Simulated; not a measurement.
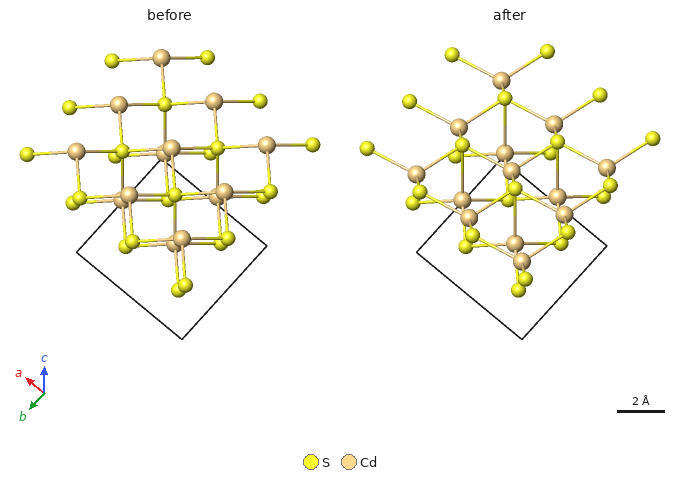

The structure of a slab of composition CdS (cut from the F-43m phase) before (left) and after (right) a constrained relaxation, at one scale.

A ball-and-stick model of the cell of the calculation, outlined in the plane, without the vacuum (origin shifted), seen from a free direction.

Case: clean slab, lower planes held. The slab is the (1 1 1) face of CdS. 8 atoms are held fixed.

Level of theory: DFT PBE+D3(BJ), scalar-relativistic, plane waves, PAW.

The input:
```yaml
crystal:
  lattice:
    - [8.2750818144, 0.0, 0.0]
    - [-4.1375409072, 7.1664310697, 0.0]
    - [0.0, 0.0, 20.2228600052]
  atoms:
    - { symbol: S, position: [0.5, 0.0, 0.3955919191] }
    - { symbol: S, position: [0.5, 0.5, 0.3955919191] }
    - { symbol: S, position: [0.0, 0.0, 0.3955919191] }
    - { symbol: S, position: [0.0, 0.5, 0.3955919191] }
    - { symbol: Cd, position: [0.1666666667, 0.8333333333, 0.4373551515] }
    - { symbol: Cd, position: [0.1666666667, 0.3333333333, 0.4373551515] }
    - { symbol: Cd, position: [0.6666666667, 0.8333333333, 0.4373551515] }
    - { symbol: Cd, position: [0.6666666667, 0.3333333333, 0.4373551515] }
    - { symbol: S, position: [0.6666666667, 0.8333333333, 0.5626448485] }
    - { symbol: S, position: [0.6666666667, 0.3333333333, 0.5626448485] }
    - { symbol: S, position: [0.1666666667, 0.8333333333, 0.5626448485] }
    - { symbol: S, position: [0.1666666667, 0.3333333333, 0.5626448485] }
    - { symbol: Cd, position: [0.3333333333, 0.6666666667, 0.6044080809] }
    - { symbol: Cd, position: [0.3333333333, 0.1666666667, 0.6044080809] }
    - { symbol: Cd, position: [0.8333333333, 0.6666666667, 0.6044080809] }
    - { symbol: Cd, position: [0.8333333333, 0.1666666667, 0.6044080809] }
basis:
  ecutwfc: 420
kpoints:
  mp_grid: { grid: [2, 2, 1] }
hamiltonian:
  xc: pbe
  dispersion: d3bj
scf:
  occupations: { method: gaussian, width: 0.05 }
output:
  forces: true
  eigenvalues: true
  write_density: true
  write_potential: true
  elf: true
  volumetric_format: npy
relax:
  adjacent_minimum: "off"
  f_tol: 0.03
  max_steps: 70
  constraints: [{ sites: [0, 1, 2, 3, 4, 5, 6, 7] }]
efield:
  axis: 3
  dipole_correction: true
  ramp_width: 0.04
```

Command:
```bash
dft run input.yaml --threads 4 --pin off --max-ram 10240MiB --backend cpu --events-out ev --progress --plain --runs-dir out
```

Summarise the run.

Answer. Over 8 accepted moves (9 points after the start) the energy falls by 1.869 eV per cell of the calculation. Largest force component left free by the constraints: 1.3 eV/Å at the start, 0.016 eV/Å at the end. 1 step only repeated the SCF at the same geometry. The largest moves, 1.18 Å, are those of Cd13, Cd14, Cd15 and Cd16. Cd13 goes along the normal (−c). Largest moves by element: Cd 1.18 Å, S 0.32 Å. The lattice vectors keep their values. Among the contacts that change: Cd5–S11 2.534 → 2.851 Å, S10–Cd14 2.534 → 2.476 Å. Among the angles between lasting bonds that change: Cd8–S10–Cd14 109.5° → 74.8°, S9–Cd16–S10 109.5° → 113.4°, Cd14–S10–Cd15 109.5° → 113.4°. The run took 57 s on 4 threads of Arm Neoverse V1, on a shared host, peak memory 1.7 GiB.
